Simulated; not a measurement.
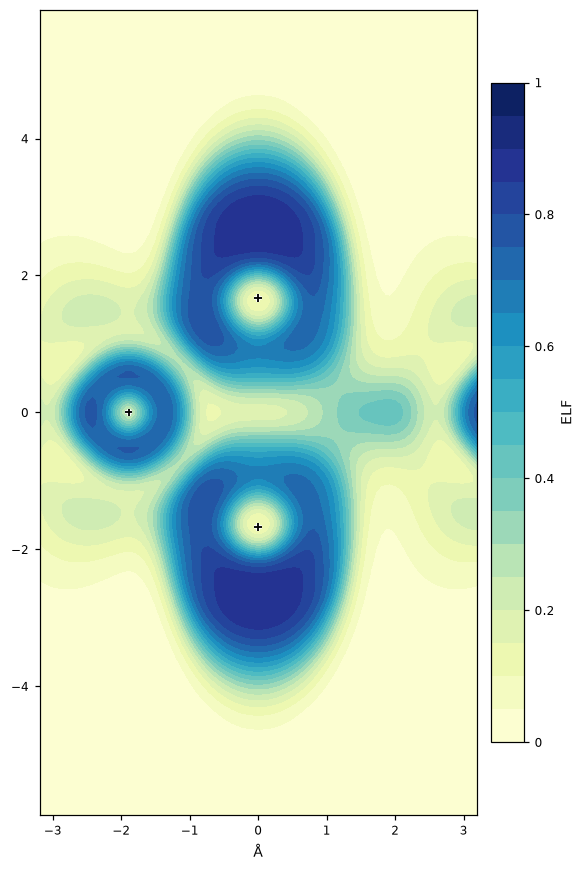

The ELF on a plane through atoms (crosses mark nuclei in the plane).

Computed with an electronic-structure code, DFT PBE+D3(BJ), scalar-relativistic, plane waves, PAW.

Candidates:
A. C, a = 2.46 Å, b = 2.46 Å, c = 3.57 Å, α = 90.00°, β = 90.00°, γ = 120.00°. Space group P6/mmm; a cell that goes back to a database of computed crystals (as listed there, or changed since), not necessarily the ambient phase.
B. MoSe2 (slab), a = 3.28 Å, b = 3.28 Å, c = 32.68 Å, α = 90.00°, β = 90.00°, γ = 120.00°. Computed without spin polarisation.

Which candidate gave the map?

Candidate B: MoSe2 on the (110) plane of the calculation cell, a cut from vacuum to vacuum, which holds Se and Mo. Mo–Se (2.53 Å): the ELF is about 0.50 at the midpoint.

Run times: of two timed runs behind this (PBE+D3(BJ) cell relaxation), the shorter took 6.3 s of wall time and the longer 27 s, on 4 threads of AMD EPYC 7B13 (Zen 3) or AMD EPYC 9R45 (Zen 5). Shared hosts; development build.
